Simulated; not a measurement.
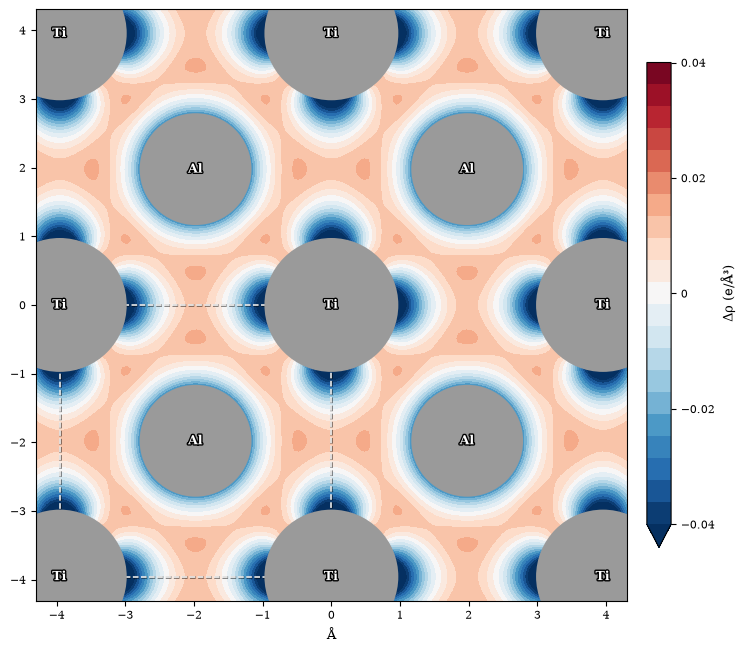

Figure 1: TiAl3. Deformation density (self-consistent density less superposed neutral spherical atoms): a map on the (100) plane of the conventional cell, with grey discs over the atomic cores. Cores are masked to 1.0 Å (Ti) and 0.8 Å (Al).

Space group Pm-3m. The cell comes from a database of computed structures, not from a measurement.

All numbers below come from DFT PBEsol, scalar-relativistic, plane waves, PAW.

The plotted fields are those of the smooth pseudo-waves, so they aren't physical inside the PAW spheres.

Q: Where does charge go when the atoms form this crystal?

A: Al–Al (2.80 Å): Δρ is +0.02 e/Å³ at the midpoint (this contact isn't in the plane drawn).
Al–Ti (2.80 Å): Δρ is +0.013 e/Å³ at the midpoint.
Over the whole cell, outside the masked cores, the largest gain, 0.04 e/Å³, lies 1.7 Å from an aluminium nucleus and 1.9 Å from a titanium one, and the largest loss, 0.04 e/Å³, lies 1.1 Å from a titanium nucleus.
In all about 0.16 e an atom is rearranged against the free atoms.

Q: Does the calculation give a gap?

A: It is a metal at this level of theory.

The run behind this (4 atoms in its input) needed 9.9 s (wall time) on 2 threads of Arm Neoverse V1, with a peak memory of 0.35 GiB. Launch command: `dft run input.yaml --threads 2 --pin off --max-ram 4096MiB --backend cpu --events-out ev --progress --plain --runs-dir out`. The host was shared with other jobs. The program was a development build.
